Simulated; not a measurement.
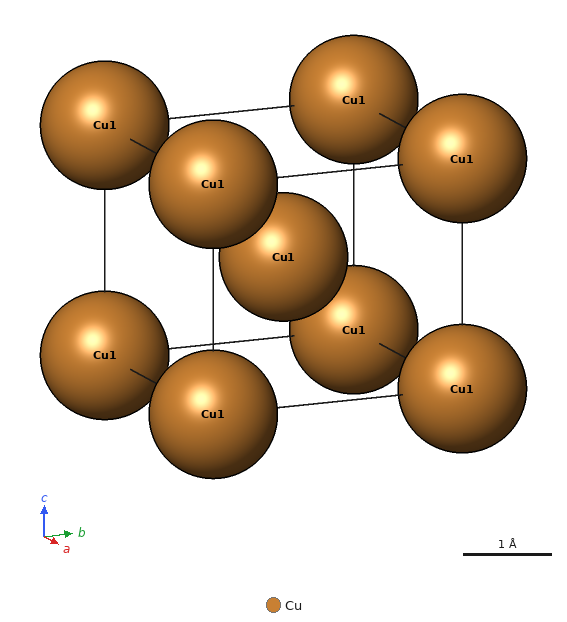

Figure 1. The input geometry of the first run (spheres-only view of the cell 2 times as large as that of the calculation, set on its symmetry axes, seen slightly off an axis; atoms are numbered from 1 in the order of the input). An atom can appear more than once, as a periodic image.

# Mending a single-point calculation on Cu

System: Cu (I4/mmm, 1 atom in the cell).
Method of the first run: DFT, PBEsol, plane waves, PAW, Ueff = -5 eV on Cu d, no spin polarisation.

The structure derives from a Materials Project entry. Some settings of this run were made unusual or wrong on purpose. Text and figures count atoms from 1; the logs count them from 0 in places.

**Input file, the first run**
```yaml
crystal:
  lattice:
    - [-1.5606990597, 1.5606990597, 1.3600072129]
    - [1.5606990597, -1.5606990597, 1.3600072129]
    - [1.5606990597, 1.5606990597, -1.3600072129]
  atoms:
    - { symbol: Cu, position: [0.0, 0.0, 0.0] }
basis:
  ecutwfc: 420
kpoints:
  mp_grid: { grid: [30, 30, 30] }
hamiltonian:
  xc: pbesol
  hubbard: { sites: [{ species: Cu, l: d, u_eff: -5.0 }] }
scf:
  occupations: { method: gaussian, width: 0.15 }
  max_iter: 80
output:
  forces: true
  eigenvalues: true
  stress: true
```

Command:
```bash
dft run input.yaml --threads 2 --pin off --max-ram 5120MiB --backend cpu --events-out ev --progress --plain --runs-dir out
```

Hardware: 2 threads of Intel Xeon @ 2.50GHz (Skylake/Cascade Lake), 189 GiB of memory available, shared host.

**Output, shortened to warnings, some set-up lines, iterations and results (the first run)**
```
Basis set: ecut = 420 eV, 273 PW (Γ), exchange–correlation on 36×36×36 points (8 copies of the dense FFT grid, shifted against one another)
Symmetry: 16 space group operations
k-points: 1992 of 27000
Initial density: superposition of atomic densities (chi_scale 0.1, normalization cell)
[...]
SCF iter   1: F=—  HF=-6591.283382 eV  |F-HF|=—  |Δ(HF+E_count)|=         —  Δρ=3.87e-1  dr2=1.24e1  ethr=3.10e-3  ⟨swp⟩=5.0  Hψ=134132  notcnv=0
SCF iter   2: F=—  HF=-6590.896032 eV  |F-HF|=—  |Δ(HF+E_count)|=   3.87e-1  Δρ=2.45e-1  dr2=3.38e0  ethr=3.10e-3  ⟨swp⟩=3.0  Hψ=88666  notcnv=0  defer=345
SCF iter   3: F=—  HF=-6589.337457 eV  |F-HF|=—  |Δ(HF+E_count)|=    1.56e0  Δρ=4.80e-2  dr2=2.65e-1  ethr=3.10e-3  ⟨swp⟩=3.0  Hψ=74601  notcnv=0  defer=748
SCF iter   4: F=—  HF=-6589.254371 eV  |F-HF|=—  |Δ(HF+E_count)|=   8.31e-2  Δρ=1.98e-2  dr2=2.04e-2  ethr=1.40e-3  ⟨swp⟩=2.2  Hψ=49020  notcnv=0  defer=646
SCF iter   5: F=—  HF=-6589.259204 eV  |F-HF|=—  |Δ(HF+E_count)|=   4.83e-3  Δρ=1.05e-2  dr2=6.82e-3  ethr=1.07e-4  ⟨swp⟩=2.0  Hψ=41577  notcnv=0  defer=619
SCF iter   6: F=—  HF=-6589.260092 eV  |F-HF|=—  |Δ(HF+E_count)|=   8.88e-4  Δρ=1.25e-3  dr2=8.08e-5  ethr=3.59e-5  ⟨swp⟩=2.0  Hψ=36556  notcnv=0  defer=619
SCF iter   7: F=—  HF=-6589.260072 eV  |F-HF|=—  |Δ(HF+E_count)|=   2.05e-5  Δρ=1.85e-4  dr2=1.91e-6  ethr=4.25e-7  ⟨swp⟩=2.2  Hψ=43312  notcnv=0  defer=616
SCF iter   8: F=-6589.260069 eV  HF=-6589.260069 eV  |F-HF|=5.98e-8  |Δ(HF+E_count)|=   2.74e-6  Δρ=2.85e-5  dr2=6.63e-8  ethr=5.26e-10  ⟨swp⟩=4.8  Hψ=120298  notcnv=0
SCF 1 converged in 8 iterations: F = -6589.260069 eV  dr2 = 6.63e-8
SCF converged after 8 iterations
Free energy (F): -6589.260069 eV
Harris-Foulkes:  -6589.260069 eV  (|F-HF|=5.98e-8)
Internal energy: -6589.252778 eV  (E = F + TS)
E sigma→0 (E₀):  -6589.256423 eV
Entropy (-TS):   -0.007291 eV (-7.291 meV/atom)
Fermi energy:    14.906390 eV
--- Per-component energies (eV) ---
  E_band       = -389.364915
  E_kinetic    = 296.734504
  E_local      = -4241.102572  (includes V_loc(G=0)·N_el)
  E_nonlocal   = 384.782498
  E_hartree    = 1850.378563
  E_xc         = -88.407354
  E_vxc        = -114.554926  (∫ρ·V_xc dr)
  E_hubbard    = -0.823863  (on-site DFT+U / exact-exchange correction)
  E_vhub       = 22.495849  (the Hubbard potential's part of the band-sum identity)
  E_paw        = -1620.432471  (= ΣΔE_a)
  E_vpaw       = -438.499447  (= ΣTr[D̂ρ^β])
  E_aug_tail   = 0.000274  (compensation charges beyond the density's cutoff)
  E_ewald      = -3170.588560
  E_core_change = 0.206202  (= ΣΔE_core)
  E_smearing   = -0.007291  (= −TS)
  E_closure    = 0.000000  (closes the sum)
  Σ components = -6589.260069   (vs F -6589.260069, Δ=0.00e0)
--- Forces (eV/Å), atoms counted from 1 ---
  atom   1  Cu     0.00000000     0.00000000     0.00000000
  max |Σ_I F_I| component: 9.86e-32 eV/Å
--- Stress (GPa, compression-positive) ---
      -18.153979      -0.000000      -0.000000
       -0.000000     -18.153979      -0.000000
        0.000000       0.000000     -17.523725
  P = ⅓ Tr σ = -17.9439 GPa (-179.439 kbar)
Occupation matrices written to [file]
```

Question: Diagnose this run and give a change of the input that cures it.

Answer: A setting was made wrong on purpose: an enormous or negative U (`hamiltonian.hubbard`). Such a U lies far outside the physical range. The run converged all the same; its numbers are those of the faulty input and shouldn't be used.

A run of the same system that converges differs from this input as follows (lines with − go, lines with + come):
```diff
-  hubbard: { sites: [{ species: Cu, l: d, u_eff: -5.0 }] }
-  max_iter: 80
+  write_density: true
+  write_potential: true
+  elf: true
+  volumetric_format: npy
```

**Output, shortened to warnings, some set-up lines, iterations and results (the second run)**
```
Basis set: ecut = 420 eV, 273 PW (Γ), exchange–correlation on 36×36×36 points (8 copies of the dense FFT grid, shifted against one another)
Symmetry: 16 space group operations
k-points: 1992 of 27000
Initial density: superposition of atomic densities (neutral atoms: chi_scale 0, normalization atom), corrected by the library's trained network
[...]
SCF iter   1: F=—  HF=-6588.624480 eV  |F-HF|=—  |Δ(HF+E_count)|=         —  Δρ=2.14e-2  dr2=3.27e-2  ethr=1.77e-3  ⟨swp⟩=5.1  Hψ=136698  notcnv=0
SCF iter   2: F=—  HF=-6588.618081 eV  |F-HF|=—  |Δ(HF+E_count)|=   6.40e-3  Δρ=5.99e-3  dr2=2.90e-3  ethr=1.72e-4  ⟨swp⟩=1.5  Hψ=45470  notcnv=0  defer=40
SCF iter   3: F=—  HF=-6588.617603 eV  |F-HF|=—  |Δ(HF+E_count)|=   4.78e-4  Δρ=1.34e-3  dr2=1.52e-4  ethr=1.53e-5  ⟨swp⟩=1.0  Hψ=27196  notcnv=0  defer=42
SCF iter   4: F=—  HF=-6588.617558 eV  |F-HF|=—  |Δ(HF+E_count)|=   4.51e-5  Δρ=5.68e-5  dr2=4.09e-8  ethr=7.97e-7  ⟨swp⟩=1.1  Hψ=27719  notcnv=0  defer=43
SCF iter   5: F=—  HF=-6588.617553 eV  |F-HF|=—  |Δ(HF+E_count)|=   4.60e-6  Δρ=9.55e-6  dr2=4.62e-9  ethr=2.15e-10  ⟨swp⟩=2.1  Hψ=46603  notcnv=0  defer=43
SCF iter   6: F=-6588.617553 eV  HF=-6588.617553 eV  |F-HF|=2.91e-11  |Δ(HF+E_count)|=   4.93e-9  Δρ=5.46e-7  dr2=2.62e-11  ethr=2.43e-11  ⟨swp⟩=5.9  Hψ=143085  notcnv=0
SCF 1 converged in 6 iterations: F = -6588.617553 eV  dr2 = 2.62e-11
SCF converged after 6 iterations
Free energy (F): -6588.617553 eV
Harris-Foulkes:  -6588.617553 eV  (|F-HF|=2.91e-11)
Internal energy: -6588.613323 eV  (E = F + TS)
E sigma→0 (E₀):  -6588.615438 eV
Entropy (-TS):   -0.004230 eV (-4.230 meV/atom)
Fermi energy:    14.247558 eV
--- Per-component energies (eV) ---
  E_band       = -399.981564
  E_kinetic    = 298.794448
  E_local      = -4263.169696  (includes V_loc(G=0)·N_el)
  E_nonlocal   = 393.290425
  E_hartree    = 1868.873599
  E_xc         = -87.921593
  E_vxc        = -113.915878  (∫ρ·V_xc dr)
  E_paw        = -1628.098423  (= ΣΔE_a)
  E_vpaw       = -452.728777  (= ΣTr[D̂ρ^β])
  E_aug_tail   = 0.000275  (compensation charges beyond the density's cutoff)
  E_ewald      = -3170.588560
  E_core_change = 0.206202  (= ΣΔE_core)
  E_smearing   = -0.004230  (= −TS)
  E_closure    = -0.000000  (closes the sum)
  Σ components = -6588.617553   (vs F -6588.617553, Δ=0.00e0)
--- Forces (eV/Å), atoms counted from 1 ---
  atom   1  Cu     0.00000000     0.00000000     0.00000000
  max |Σ_I F_I| component: 9.86e-32 eV/Å
--- Stress (GPa, compression-positive) ---
      -17.155787      -0.000000       0.000000
       -0.000000     -17.155787      -0.000000
        0.000000       0.000000     -16.521798
  P = ⅓ Tr σ = -16.9445 GPa (-169.445 kbar)
```

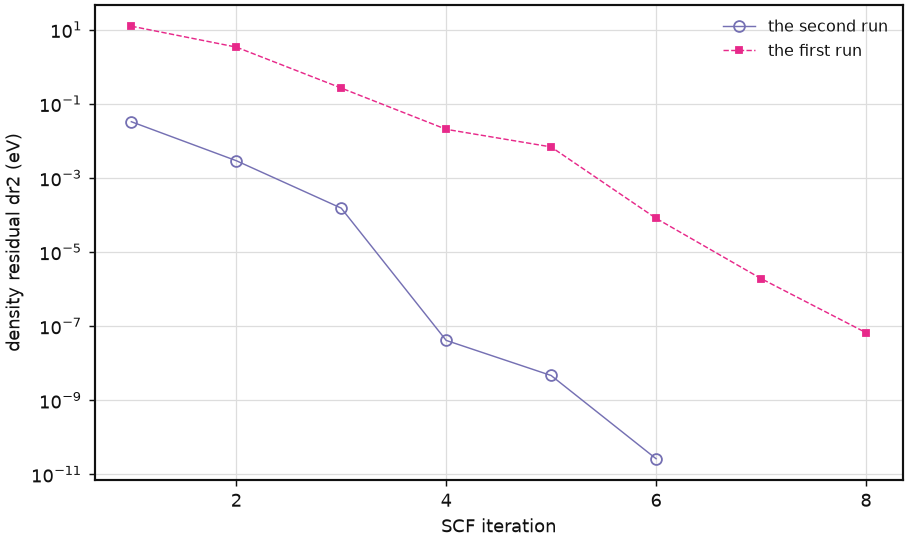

Figure 2. Convergence of the two runs: density residual dr2 against the SCF iteration. The second run takes 6 iterations in all, and the first run takes 8.

**The two runs side by side**

| quantity | the first run | the second run |
| --- | --- | --- |
| outcome | converged | converged |
| free energy per atom (eV) | −6589.2601 | −6588.6176 |
| energy per atom, smearing taken to zero (eV) | −6589.2564 | −6588.6154 |
| gap on the mesh (eV) | 0.00 | 0.00 |
| pressure (GPa) | −17.94 | −16.94 |
| largest force (eV/Å) | 0.000 | 0.000 |
| SCF iterations | 8 | 6 |
| irreducible k-points | 1992 | 1992 |
| plane waves at Γ | 273 | 273 |
| wall time (shared host) | 59 s | 27 s |

The total energies belong to different models, so their difference says nothing on which is more stable or more accurate. The pressure goes from −17.94 to −16.94 GPa. The SCF takes 6 iterations against 8. On the same kind of shared host the second run took about 0.46 times as long. The two runs start from different initial densities, which also moves the count.

Notes on the second run: The cell is under a tension of 16.9 GPa at this level, so it is not at its volume of zero pressure.
